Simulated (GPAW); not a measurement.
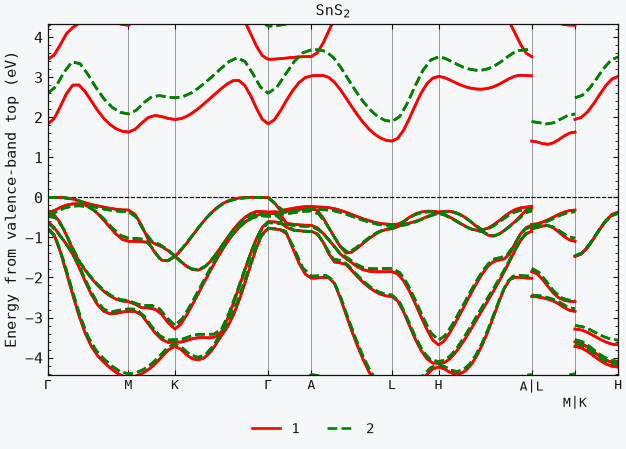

Band structures of CdI2-type SnS₂, space group P-3m1, 3 atoms in the cell (a = 3.639 Å, c = 5.868 Å (hexagonal axes)), by two methods on the same cell. Each is counted from its own valence-band top.

### Which curve is which? The methods: WC+SOC, M06-L+SOC.

1 is WC+SOC; 2 is M06-L+SOC. WC+SOC gives a gap of 1.32 eV along the path and M06-L+SOC gives a gap of 1.83 eV along the path.

Settings. WC+SOC: PAW data sets generated in the run's folder for this functional, spin-orbit coupling, no magnetisation, 6×6×3 k mesh, 600 eV cutoff, Fermi-Dirac smearing of 0.05 eV (GPAW 26.7.0). M06-L+SOC: GPAW PAW data sets (gpaw-data 1.2.1), spin-orbit coupling, no magnetisation, 6×6×3 k mesh, 600 eV cutoff, Fermi-Dirac smearing of 0.05 eV (GPAW 26.7.0).

Spin-orbit coupling was added after a scalar SCF, so levels and gaps hold it while energy, forces, pressure and moments don't. This program's spin-orbit splittings come out too wide for heavy elements. M06-L+SOC: the PAW data sets were made with another functional. LDA, GGA and most meta-GGA functionals understate gaps.

Wall-clock times with 3 atoms in the input: WC band structure, 38 s on one thread of AMD EPYC 9R45 (Zen 5); M06-L band structure, 3.8 min on one thread of Intel Xeon Platinum 8488C (Sapphire Rapids). Each time covers all that its run computed. The hosts were shared with other jobs.
